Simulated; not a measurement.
**Run report: Ni8H, geometry relaxation (part 1 of 3)**

- system: Ni8H (slab, 9 atoms in the cell)
- method: DFT PBE+D3(BJ), scalar-relativistic, plane waves, PAW, spin-polarised

The structure derives from an entry of the Crystallography Open Database. The input holds or restrains some coordinates.

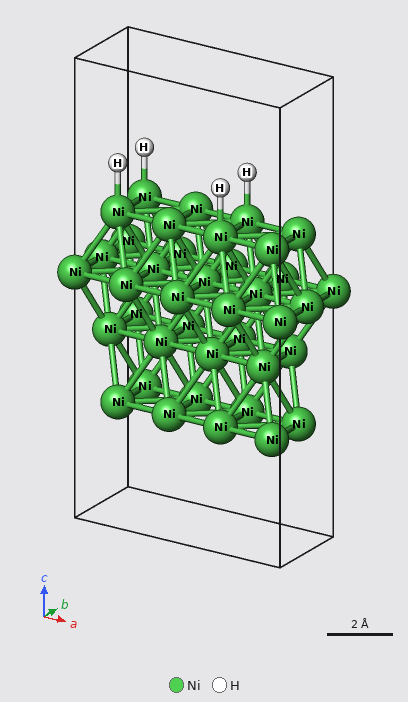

**Figure 1.** The starting structure (ball-and-stick view of the 2 × 2 repeat of the cell, with the vacuum cut short, seen slightly off an axis). An atom can appear more than once, as a periodic image. Near neighbours in the periodic cell (some may lie outside the picture): Ni has 9 Ni at 2.46 Å; Ni has 12 Ni at 2.46 Å; Ni has 1 H at 1.56 Å and 9 Ni at 2.46 Å; H has 1 Ni at 1.56 Å.

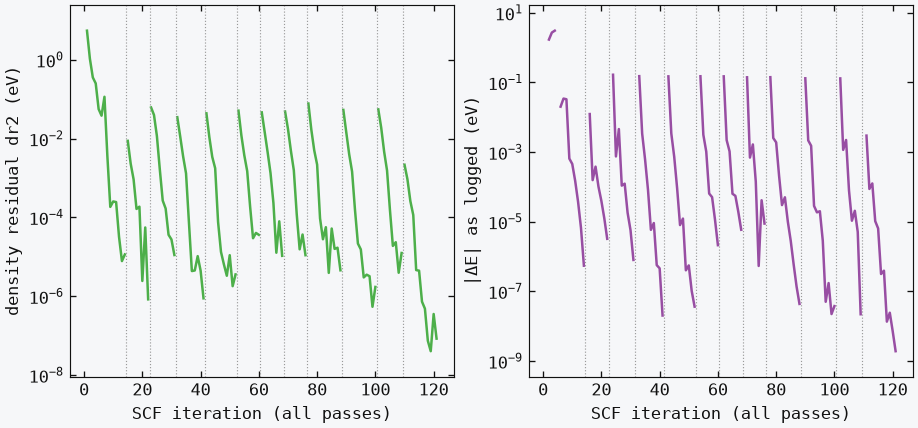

**Figure 2.** Convergence of the self-consistent field: density residual dr2 and size of the energy change against the SCF iteration. The dotted lines part the SCF passes of the relaxation: geometry steps, rejected trials and re-solves on a re-selected basis. The 12 passes take 8 to 14 iterations each, 121 in all.

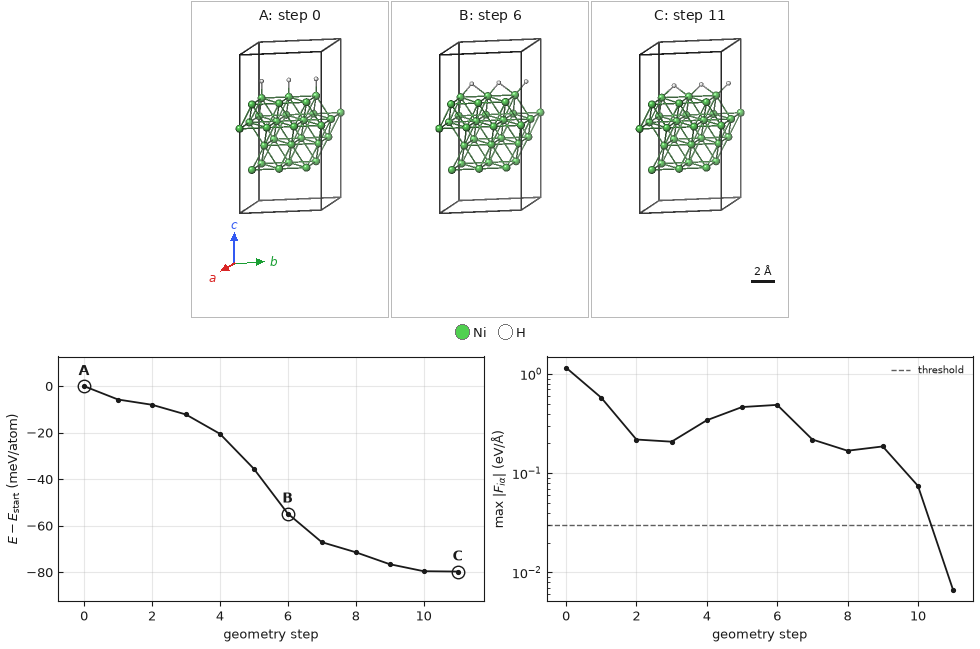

**Figure 3.** Frames of the restrained relaxation (ball-and-stick view of the 1 × 3 repeat of the cell, with the vacuum cut short, seen slightly off an axis) above the curves, on which the letters mark them (the first geometry is step 0 here and step 1 in the log).

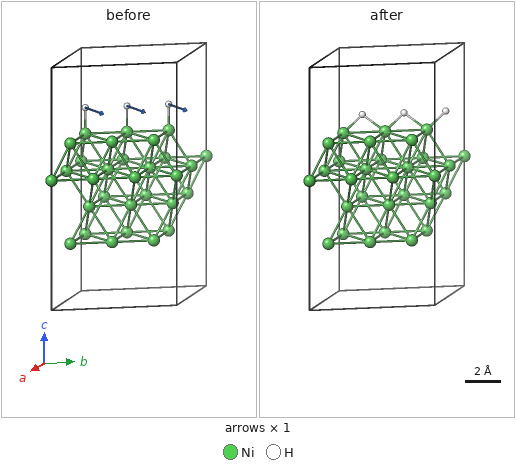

**Figure 4.** Before (left) and after (right) the restrained relaxation, at one scale (ball-and-stick view of the 1 × 3 repeat of the cell, with the vacuum cut short, seen slightly off an axis). The blue arrows give the displacements, at true length. The atom that moves furthest is H9 (1.54 Å). Largest moves by element: H 1.54 Å, Ni 0.05 Å. The lattice vectors keep their values. Among the contacts that change: Ni7–H9 2.912 → 1.669 Å, Ni8–H9 2.912 → 1.725 Å, Ni5–Ni7 2.459 → 2.513 Å, Ni6–Ni7 2.459 → 2.480 Å. New near contacts form: Ni7–H9 (2.91 → 1.67 Å), Ni8–H9 (2.91 → 1.73 Å). Over 11 geometry steps the energy falls by 79.7 meV per atom. The largest force component left free by the constraints goes from 1.2 to 0.0066 eV/Å. (Atoms are counted from 1 in the order of the input.)

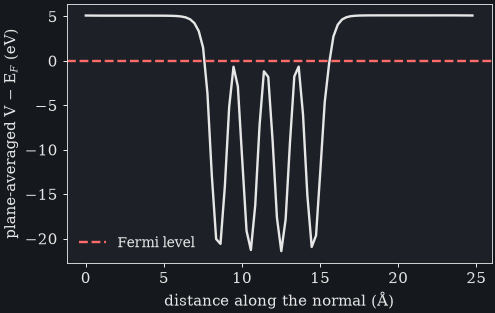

**Figure 5.** Plane average of the electrostatic potential energy of an electron across the cell, from the Fermi level. The vacuum level lies 5.12 eV above the Fermi level on the upper side and 5.09 eV on the lower.

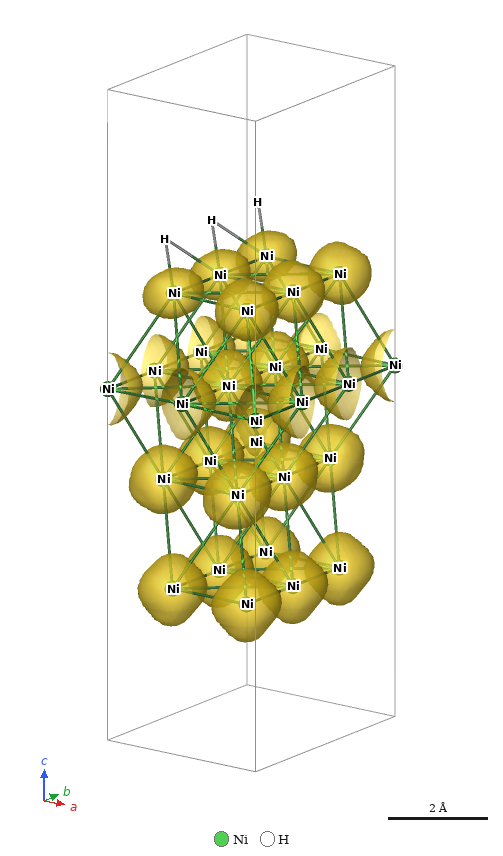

**Figure 6.** Isosurface of the spin density at +0.1 e/Å³ (yellow), seen slightly off an axis. Sticks mark near contacts. The cell of the calculation (9 atoms) carries 4.7 μB net. The plotted fields are those of the smooth pseudo-waves, so they aren't physical inside the PAW spheres.

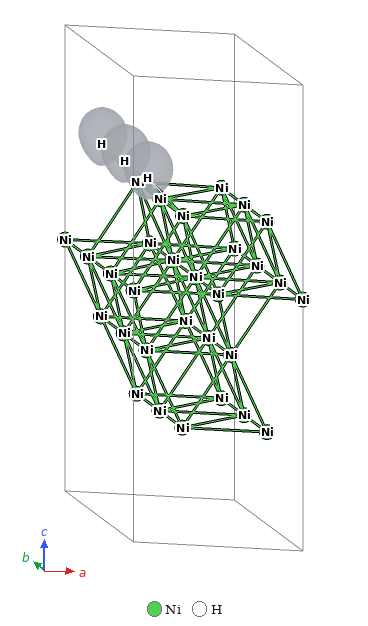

**Figure 7.** Isosurface of the electron localisation function at 0.65 (grey), seen slightly off an axis. Core shells and regions of very low density are left out. Sticks mark near contacts. Along the contacts the grid gives the following. Ni–H (1.67 Å): the ELF climbs to about 1 towards the hydrogen, as it does in any bond to H. Ni–Ni (2.44 Å): the ELF is about 0.25 at the midpoint (no localised pair between them).

The input and output of the run follow.

Input:
```yaml
crystal:
  lattice:
    - [4.9188979676, 0.0, 0.0]
    - [-1.2297244919, 2.1299452993, 0.0]
    - [0.0, 0.0, 25.0243950587]
  atoms:
    - { symbol: Ni, position: [0.3333333333, 0.3333333333, 0.3396685506], spin: 0.77 }
    - { symbol: Ni, position: [0.8333333333, 0.3333333333, 0.3396685506], spin: 0.77 }
    - { symbol: Ni, position: [0.6666666667, 0.6666666667, 0.4199155129], spin: 0.77 }
    - { symbol: Ni, position: [0.1666666667, 0.6666666667, 0.4199155129], spin: 0.77 }
    - { symbol: Ni, position: [0.0, 0.0, 0.5001624752], spin: 0.77 }
    - { symbol: Ni, position: [0.5, 0.0, 0.5001624752], spin: 0.77 }
    - { symbol: Ni, position: [0.3333333333, 0.3333333333, 0.5804094375], spin: 0.77 }
    - { symbol: Ni, position: [0.8333333333, 0.3333333333, 0.5804094375], spin: 0.77 }
    - { symbol: H, position: [0.3333333333, 0.3333333333, 0.6427486068], spin: 1.0 }
basis:
  ecutwfc: 420
kpoints:
  mp_grid: { grid: [7, 13, 1] }
hamiltonian:
  xc: pbe
  dispersion: d3bj
scf:
  occupations: { method: gaussian, width: 0.1 }
output:
  forces: true
  eigenvalues: true
  populations: true
  write_density: true
  write_potential: true
  elf: true
  volumetric_format: npy
magnetization:
  spin_polarized: true
relax:
  adjacent_minimum: "off"
  f_tol: 0.03
  max_steps: 70
  constraints: [{ sites: [0, 1, 2, 3] }]
efield:
  axis: 3
  dipole_correction: true
```

Run as:
```bash
dft run input.yaml --threads 4 --pin off --max-ram 10240MiB --backend cpu --events-out ev --progress --plain --runs-dir out
```

The program's output:
```
Warning: crystal.symmetry: narrowed to the stabiliser of the k-point mesh — unitary ops 2 → 1; excluded 1 operation that carries a point of the 7×13×1 mesh (shift [0, 0, 0]) off the mesh (the run samples exactly the mesh kpoints.mp_grid names, as under crystal.symmetry.detect: false, and its converged state has the mesh's symmetry, not the crystal's; ε∞, the Born charges and the force constants of a linear response (`dielectric:` by the response, `phonons.method: dfpt`) are averaged over those of the crystal's operations that the state keeps within a tolerance, where `mesh_tensors`, `unaveraged_element` or `gamma_mean_max_change_ev_ang2` stands beside them; a row that `dielectric.field_direction` solves alone is averaged likewise, with nothing beside; a Γ-centred mesh of equal divisions is mapped onto itself by every operation and keeps the whole group, as does a half-shifted one under kpoints.further_shifts: images)
Engine: dft, aarch64-unknown-linux-gnu
Pseudopotentials: kind: paw
Pseudopotential: Ni, paw, valence charge 18, recommended cutoff 420 eV (normal), Ni.paw
Pseudopotential: H, paw, valence charge 1, recommended cutoff 420 eV (normal), H.paw
Functional definition: PBE
  parameter kappa = 0.804
  parameter beta = 0.06672455060314922
  exchange = pbe_x(kappa = kappa, mu = beta*pi^2/3)
  correlation = pbe_c(beta = beta)
Crystal: 9 atoms, lattice volume = 262.180 Å³
Basis set: ecut = 420 eV, 5065 PW (Γ), exchange–correlation on 72×36×360 points (8 copies of the dense FFT grid, shifted against one another)
Bands: 92, of which v1, the nominal top of the filled ones, is band 73 counted from 1 (72 counted from 0)
Symmetry: 1 space group operations
k-points: 46 of 91 (time reversal used)
Non-local potential: Ni, projectors of the file, l = 0: 3, l = 1: 2, l = 2: 3, l = 3: 1
Non-local potential: H, projectors of the file, l = 0: 2, l = 1: 1
PAW form: soft (Blöchl's): semilocal exchange-correlation on the pseudo side does not see the compensation charge
PAW one-centre angular grid: Ni, 590 points (default); XC on 64 Gauss nodes
PAW one-centre angular grid: H, 110 points (default); XC on 64 Gauss nodes
Initial density: superposition of atomic densities (neutral atoms: chi_scale 0, normalization atom)
Starting moments: Σ|m| = 7.16 μB on 9 of 9 sites
Initial wavefunctions: pseudopotential atomic-orbital guess
Functional: x = pbe(κ = 0.804, μ = 0.2195149727645171), c = pbe(β = 0.06672455060314922)
SCF iter   1: F=—  HF=-46725.514662 eV  |F-HF|=—  |Δ(HF+E_count)|=         —  Δρ=3.28e-2 (↑1.76e-2 ↓3.28e-2)  dr2=5.47e0  dr2_m=7.07e-1  M=6.431 μB ∫|m|=6.817 μB  β_m=1.00  ethr=3.10e-3  p=0.000 e·Å  D=1.29e-7 V/Å  ΔV_dip=-0.00 eV  dr2_dipole=1.93e-2  V_vac-E_F(+/−)=7.25/7.25 eV  ⟨swp⟩=10.5  Hψ=44185  notcnv=0  defer=316
Mixer restart at iter 1: flushing history
efield: sawtooth ramp at fractional position 0.9412 (placed from the atoms, in the widest stretch of the axis that holds none; the zero of the levels goes with the place), width 0.1000; the density the first Hamiltonian is built on has a dipole p = 0.000 e·Å; the dipole correction subtracts the counter field D = 1.29e-7 V/Å, which shifts the + side's vacuum level by -0.00 eV against the − side's; the planar-averaged density in the ramp window peaks in size at 7.7e-6 e/Å³
preconditioner: auto → LDOS  [metal: Δε(μ)=0.002 eV  Ē_g=7.838 eV  σ=0.100 eV  W_gap=0.01  n_scr=48 (ndim 8)  ℏωp=20.6 eV  f_vac=0.604  D(μ)=14.13/eV (n_scr^D=150)]
spin=Collinear: LDOS preconditioning applied to the charge; magnetization (m = ρ↑ − ρ↓) channel mixes plain (no charge-response kernel on spin).
SCF iter   2: F=—  HF=-46727.224357 eV  |F-HF|=—  |Δ(HF+E_count)|=    1.71e0  Δρ=1.41e-2 (↑1.12e-2 ↓1.41e-2)  dr2=1.06e0  dr2_m=6.52e-2  M=6.032 μB ∫|m|=6.706 μB  β_m=0.31  ethr=3.10e-3  p=0.008 e·Å  D=5.43e-3 V/Å  ΔV_dip=-0.14 eV  dr2_dipole=1.30e-1  V_vac-E_F(+/−)=6.32/6.46 eV  ⟨swp⟩=2.9  Hψ=14591  notcnv=0  defer=987
density mixer auto → msr1: a metal under ldos (density of states about μ 3.41 of a free-electron gas's, 48 screened modes)
SCF iter   3: F=—  HF=-46729.942243 eV  |F-HF|=—  |Δ(HF+E_count)|=    2.72e0  Δρ=9.89e-3 (↑4.69e-3 ↓9.89e-3)  dr2=3.56e-1  dr2_m=4.82e-2  M=5.906 μB ∫|m|=6.608 μB  β_m=0.49  ethr=7.33e-4  p=0.001 e·Å  D=5.82e-4 V/Å  ΔV_dip=-0.01 eV  dr2_dipole=5.01e-2  V_vac-E_F(+/−)=5.96/5.97 eV  ⟨swp⟩=2.9  Hψ=13785  notcnv=0  defer=991
SCF iter   4: F=—  HF=-46733.024247 eV  |F-HF|=—  |Δ(HF+E_count)|=    3.08e0  Δρ=9.97e-3 (↑3.81e-3 ↓9.97e-3)  dr2=2.51e-1  dr2_m=4.64e-2  M=5.479 μB ∫|m|=6.281 μB  β_m=0.75  ethr=2.45e-4  p=-0.003 e·Å  D=-2.23e-3 V/Å  ΔV_dip=0.06 eV  dr2_dipole=7.32e-3  V_vac-E_F(+/−)=5.46/5.41 eV  ⟨swp⟩=2.4  Hψ=14435  notcnv=0  defer=995
SCF iter   5: F=—  HF=-46733.816467 eV  |F-HF|=—  |Δ(HF+E_count)|=         —  Δρ=7.38e-3 (↑4.14e-3 ↓7.38e-3)  dr2=5.60e-2  dr2_m=6.85e-2  M=5.007 μB ∫|m|=5.767 μB  β_m=0.75  ethr=1.73e-4  p=-0.011 e·Å  D=-7.74e-3 V/Å  ΔV_dip=0.19 eV  dr2_dipole=2.31e-3  V_vac-E_F(+/−)=5.36/5.17 eV  ⟨swp⟩=2.6  Hψ=16827  notcnv=0  defer=1001
SCF iter   6: F=—  HF=-46733.836670 eV  |F-HF|=—  |Δ(HF+E_count)|=   2.02e-2  Δρ=3.84e-3 (↑2.07e-3 ↓3.84e-3)  dr2=3.81e-2  dr2_m=1.02e-2  M=4.945 μB ∫|m|=5.673 μB  β_m=0.85  ethr=3.86e-5  p=-0.008 e·Å  D=-5.49e-3 V/Å  ΔV_dip=0.14 eV  dr2_dipole=2.68e-3  V_vac-E_F(+/−)=5.34/5.20 eV  ⟨swp⟩=2.2  Hψ=15138  notcnv=0  defer=1005
SCF iter   7: F=—  HF=-46733.871154 eV  |F-HF|=—  |Δ(HF+E_count)|=   3.45e-2  Δρ=4.97e-3 (↑3.76e-3 ↓4.97e-3)  dr2=1.15e-1  dr2_m=1.91e-3  M=4.923 μB ∫|m|=5.656 μB  β_m=0.62  ethr=2.63e-5  p=-0.017 e·Å  D=-1.14e-2 V/Å  ΔV_dip=0.29 eV  dr2_dipole=2.79e-3  V_vac-E_F(+/−)=5.35/5.07 eV  ⟨swp⟩=2.8  Hψ=16626  notcnv=0  defer=1002  recentre
SCF iter   8: F=—  HF=-46733.838145 eV  |F-HF|=—  |Δ(HF+E_count)|=   3.30e-2  Δρ=1.05e-3 (↑6.49e-4 ↓1.05e-3)  dr2=3.55e-3  dr2_m=5.25e-4  M=4.910 μB ∫|m|=5.641 μB  β_m=0.54  ethr=2.63e-5  p=-0.012 e·Å  D=-8.26e-3 V/Å  ΔV_dip=0.21 eV  dr2_dipole=1.16e-4  V_vac-E_F(+/−)=5.33/5.12 eV  ⟨swp⟩=2.2  Hψ=15603  notcnv=0  defer=1005
SCF iter   9: F=—  HF=-46733.837493 eV  |F-HF|=—  |Δ(HF+E_count)|=   6.52e-4  Δρ=4.28e-4 (↑3.45e-4 ↓4.28e-4)  dr2=1.85e-4  dr2_m=3.11e-4  M=4.906 μB ∫|m|=5.643 μB  β_m=0.77  ethr=2.45e-6  p=-0.012 e·Å  D=-8.57e-3 V/Å  ΔV_dip=0.21 eV  dr2_dipole=2.99e-5  V_vac-E_F(+/−)=5.33/5.12 eV  ⟨swp⟩=3.1  Hψ=15632  notcnv=0  defer=1000
SCF iter  10: F=—  HF=-46733.837951 eV  |F-HF|=—  |Δ(HF+E_count)|=   4.57e-4  Δρ=2.69e-4 (↑2.15e-4 ↓2.69e-4)  dr2=2.54e-4  dr2_m=8.53e-5  M=4.902 μB ∫|m|=5.652 μB  β_m=0.87  ethr=1.28e-7  p=-0.013 e·Å  D=-9.00e-3 V/Å  ΔV_dip=0.23 eV  dr2_dipole=4.26e-5  V_vac-E_F(+/−)=5.33/5.11 eV  ⟨swp⟩=3.0  Hψ=16276  notcnv=0  defer=1003
SCF iter  11: F=—  HF=-46733.838101 eV  |F-HF|=—  |Δ(HF+E_count)|=   1.50e-4  Δρ=2.10e-4 (↑1.27e-4 ↓2.10e-4)  dr2=2.45e-4  dr2_m=8.63e-6  M=4.904 μB ∫|m|=5.659 μB  β_m=0.69  ethr=1.28e-7  p=-0.013 e·Å  D=-8.88e-3 V/Å  ΔV_dip=0.22 eV  dr2_dipole=1.83e-5  V_vac-E_F(+/−)=5.33/5.11 eV  ⟨swp⟩=2.4  Hψ=15112  notcnv=0  defer=1003
SCF iter  12: F=—  HF=-46733.838063 eV  |F-HF|=—  |Δ(HF+E_count)|=   3.73e-5  Δρ=7.19e-5 (↑6.33e-5 ↓7.19e-5)  dr2=3.22e-5  dr2_m=1.16e-6  M=4.905 μB ∫|m|=5.661 μB  β_m=0.59  ethr=1.28e-7  p=-0.013 e·Å  D=-8.88e-3 V/Å  ΔV_dip=0.22 eV  dr2_dipole=1.50e-6  V_vac-E_F(+/−)=5.33/5.11 eV  ⟨swp⟩=2.1  Hψ=12975  notcnv=0  defer=1003
SCF iter  13: F=—  HF=-46733.838057 eV  |F-HF|=—  |Δ(HF+E_count)|=   6.63e-6  Δρ=4.13e-5 (↑2.36e-5 ↓4.13e-5)  dr2=7.80e-6  dr2_m=5.60e-7  M=4.904 μB ∫|m|=5.660 μB  β_m=0.52  ethr=2.22e-8  p=-0.013 e·Å  D=-8.86e-3 V/Å  ΔV_dip=0.22 eV  dr2_dipole=1.14e-6  V_vac-E_F(+/−)=5.33/5.11 eV  ⟨swp⟩=2.9  Hψ=13950  notcnv=0  defer=1003
SCF iter  14: F=-46733.838043 eV  HF=-46733.838056 eV  |F-HF|=1.33e-5  |Δ(HF+E_count)|=   5.46e-7  Δρ=3.34e-5 (↑1.10e-5 ↓3.34e-5)  dr2=1.15e-5  dr2_m=4.06e-7  M=4.904 μB ∫|m|=5.660 μB  ethr=5.38e-9  p=-0.013 e·Å  D=-8.84e-3 V/Å  ΔV_dip=0.22 eV  dr2_dipole=2.69e-6  V_vac-E_F(+/−)=5.33/5.11 eV  ⟨swp⟩=21.2  Hψ=88680  notcnv=0
SCF 1 converged in 14 iterations: F = -46733.838043 eV  dr2 = 1.15e-5
  greatest PAW one-centre occupation: 1.001 electrons in one spin orbital (limit 2), on the Ni atom at site 7 (counted from 0), in its partial waves of l = 1
```

Run time: a run of the PBE+D3(BJ) relaxation behind this (9 atoms in its input) took 9.8 min of wall time on 4 threads of Intel Xeon 6975P-C (Granite Rapids), with a peak memory of 2.1 GiB. The host was shared with other jobs. The program was a development build.
